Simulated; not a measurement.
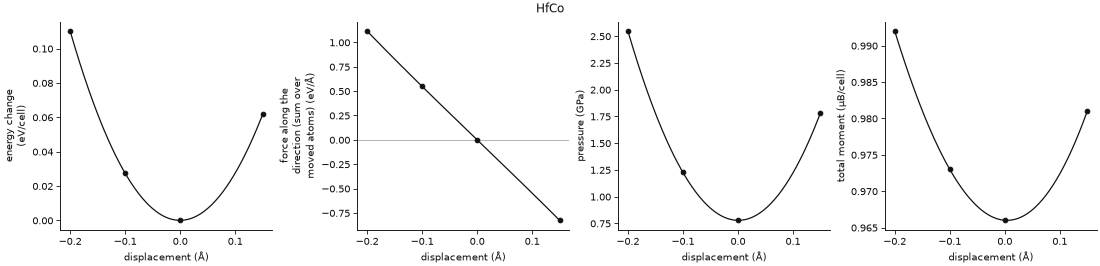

The plot gives the computed energy change, force along the direction (sum over moved atoms), pressure and total moment against displacement for HfCo, space group Pm-3m (No. 221).

The given structure:
```xyz
2
Lattice="3.1640 0.0000 0.0000 0.0000 3.1640 0.0000 0.0000 0.0000 3.1640" Properties=species:S:1:pos:R:3 pbc="T T T"
Hf    1.5820    1.5820    1.5820
Co    0.0000    0.0000    0.0000
```

Computed with an electronic-structure code: all atoms of one element of a crystal moved along a line, all else fixed, by plane-wave density functional theory with PAW datasets, free energies less that of the undisturbed cell, pressure positive in compression; scalar-relativistic. Level: r2SCAN, collinear spin.

- wave cutoff: 500 eV
- k mesh: 16×16×16
- occupations: Gaussian
- smearing width: 0.15 eV
- k shift: (0, 0, 0) (mesh steps)
- start: as given
- moved element: Hf
- direction: (−0.5774, −0.5774, −0.5774) (Cartesian unit vector)

Does the undistorted structure sit at the bottom of the curve?

Yes: the energy rises on both sides of the starting structure, which is therefore a minimum along this path.

How does the force along the direction (sum over moved atoms) vary with displacement?

It falls from 1.12 eV/Å at displacement −0.20 Å to −0.83 eV/Å at 0.15 Å, and changes sign near 0.00 Å.

How does the pressure vary with displacement?

It goes from 2.548 GPa at displacement −0.20 Å to 1.783 GPa at 0.15 Å, not monotonically, with a low of 0.778 GPa at 0.00 Å.

Read off the course of the total moment.

It goes from 0.992 μB/cell at displacement −0.20 Å to 0.981 μB/cell at 0.15 Å, not monotonically, with a low of 0.966 μB/cell at 0.00 Å.

Limits of the calculation: reference crystal is not relaxed; state may not be the lowest.

Timing: 4 of the runs behind this (r2SCAN single point; inputs of 2 atoms) took 77 s to 5.8 min of wall time each, on one thread of Arm Neoverse V1. Launch command: `dft run input.yaml --threads 1 --pin off --max-ram 2560MiB --backend cpu --events-out ev --progress --plain --runs-dir out`. The hosts were shared, and the program was a development build.
